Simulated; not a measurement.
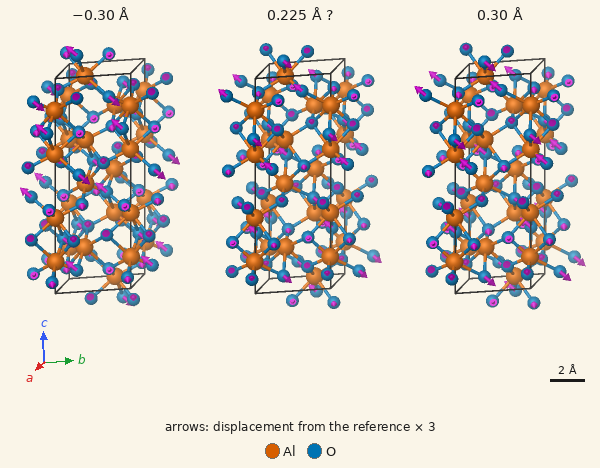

A scan of crystalline Al2O3 (R-3c): a normal mode at the zone centre (one arbitrary combination within a set of 2 degenerate modes) is frozen in with the cell fixed, the amplitude being the largest displacement of an atom. A ball-and-stick model of the conventional cell (3 times the calculation's cell), repeated 1 × 1 × 1 with one cell outlined, seen slightly off an axis. Purple arrows: displacements from the reference. Lengths and directions refer to the drawn axes.

Computed with DFT PBE, scalar-relativistic, plane waves, PAW. (plane-wave cutoff 420 eV; k-point mesh 6 × 6 × 6; occupations gaussian; smearing width 0.05 eV; no spin polarisation). Energies (free energies at the smearing named) are counted from the relaxed crystal.

| largest displacement (Å) | energy change (eV/cell) |
| --- | --- |
| −0.3000 | 5.30 |
| −0.2250 | 2.85 |
| −0.1500 | 1.22 |
| −0.0750 | 0.30 |
| 0.0000 | 0.00 |
| 0.0750 | 0.30 |
| 0.1500 | 1.21 |
| 0.2250 | ? |
| 0.2625 | 3.88 |
| 0.3000 | 5.17 |

**Estimate the missing energy from the other rows, and compare with the calculation.**

A straight line between the two neighbours gives 2.99 eV/cell. A cubic through the four nearest rows (0.0750, 0.1500, 0.2625, 0.3000) gives, with Lagrange weights, (−0.0667)(0.30) + (0.3333)(1.21) + (1.0667)(3.88) + (−0.3333)(5.17) = 2.80 eV/cell. The calculation gives 2.80 eV/cell, so the cubic is right to the digits shown and the straight line 0.19 eV/cell too high, as the curve bends upwards here.

The whole profile:

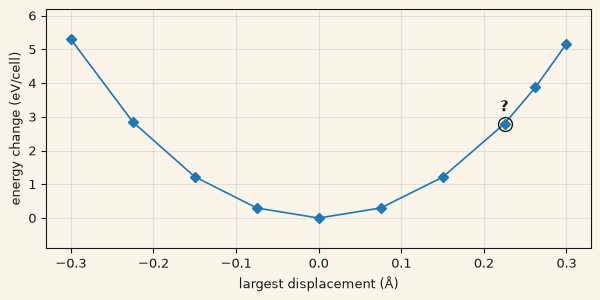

Wall-clock times, where recorded: PBE single point (10 runs, 10 atoms), 2.5 to 11 s each; PBE phonon run, 64 s. They ran on 2 threads of Arm Neoverse V2. Launch command: `dft run input.yaml --threads 2 --pin off --max-ram 5120MiB --backend cpu --events-out ev --progress --plain --runs-dir out`. The times give a sense of scale, and aren't a controlled comparison. The hosts were shared with other jobs. The program was a development build.
